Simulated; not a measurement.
Structure data:

```xyz
19
Lattice="5.6780 0.0000 0.0000 -2.0013 5.6084 0.0000 -0.8971 -2.7358 6.5231" Properties=species:S:1:pos:R:3 pbc="T T T"
Ca    2.4038   -0.4376    4.9771
Ca    0.3758    3.3102    1.5461
Zn    0.0000    0.0000    0.0000
H     3.2912    3.8883    1.9927
H    -0.5116   -1.0157    4.5305
H     0.2864   -0.3741    2.5815
H     2.4932    3.2468    3.9416
As    2.9311    1.2200    1.6146
As   -0.1515    1.6526    4.9086
O     1.7593    1.2431    0.3233
O     1.0204    1.6295    6.1998
O     4.4896   -1.7411    4.7476
O    -1.7100    4.6138    1.7756
O     2.4415    2.6117    2.5180
O     0.3381    0.2609    4.0051
O     2.9722   -0.1900    2.5625
O    -0.1925    3.0627    3.9606
O     4.4528    1.5903    0.8617
O    -1.6732    1.2824    5.6614
```

### What would you see if this were drawn?

The solid is Ca$_{2}$ZnAs$_{2}$H$_{4}$O$_{10}$. Space group P-1 (No. 2), lattice primitive triclinic. One cell contains 2 Ca, 1 Zn, 2 As, 4 H, 10 O, 19 atoms in all. Around each Ca lie eight O at 2.39 to 2.77 Å. Zn is linked to six O in a distorted octahedral arrangement at 2.06 to 2.18 Å. Around each H lies one O at 1.02 Å. Each As atom has four O in a distorted tetrahedral arrangement at 1.70 to 1.74 Å around it. With all contacts inside bonding distance counted, the coordination numbers are O 2 to 4 (mean 3.4). With all bonds counted the structure is a three-dimensional framework. Leaving out the bonds to Ca, what remains is ZnAs2H4O10 chains along [100].

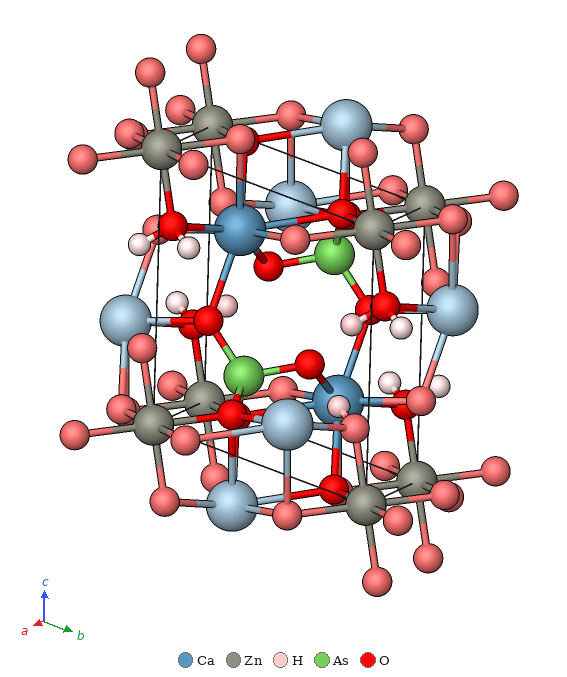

View slightly off an axis, drawn as a ball-and-stick model. The frame is the conventional unit cell; atoms at its boundary are shown with their periodic copies. Atoms just outside the outline that bond to atoms inside are added, in fainter colours.

It goes back to a structure listed in the Materials Project. Earlier steps of the study may have refined or changed the cell and positions. It was the input of a calculation with the program.

Run time: the run behind this (19 atoms in its input) took 51 s of wall time on one thread of AMD EPYC 9R14 (Zen 4). Launch command: `dft run input.yaml --threads 1 --pin off --max-ram 2560MiB --backend cpu --events-out ev --progress --plain --runs-dir out`. The host was shared, so the time is rough. The program was a development build.
